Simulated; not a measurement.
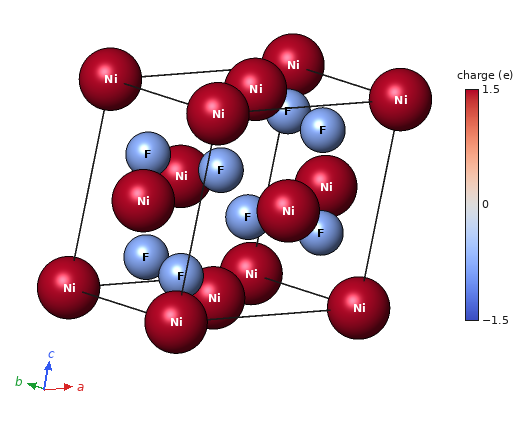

A spheres-only rendering, viewed slightly off an axis. Atoms at the boundary of the cell (the run's own, in a reduced setting) (the box) are drawn once for each face, edge or corner they touch. The atoms of this NiF2 cell are coloured by their Bader charge.

The numbers come from an electronic-structure code, DFT, PAW plane waves, r2SCAN, using a 500 eV plane-wave basis, k-points about 0.34 Å⁻¹ apart, cold smearing of 0.041 eV, collinear spins. The state is antiferromagnetic.

What do the colours say about charge transfer?

Most positive: Ni; most negative: F. Charges: about Ni +1.5 e; F -0.7 e. The transfer is large, as in an ionic solid.

The picture shows a structure as deposited in the Crystallography Open Database, scaled to 98.7 % of the listed volume; the geometry isn't optimised. It was run through an electronic-structure code as a DFT input.

Run time: the run behind this (12 atoms in its input) took 3.6 min of wall time on 2 threads (processor not recorded). The program was a development build.
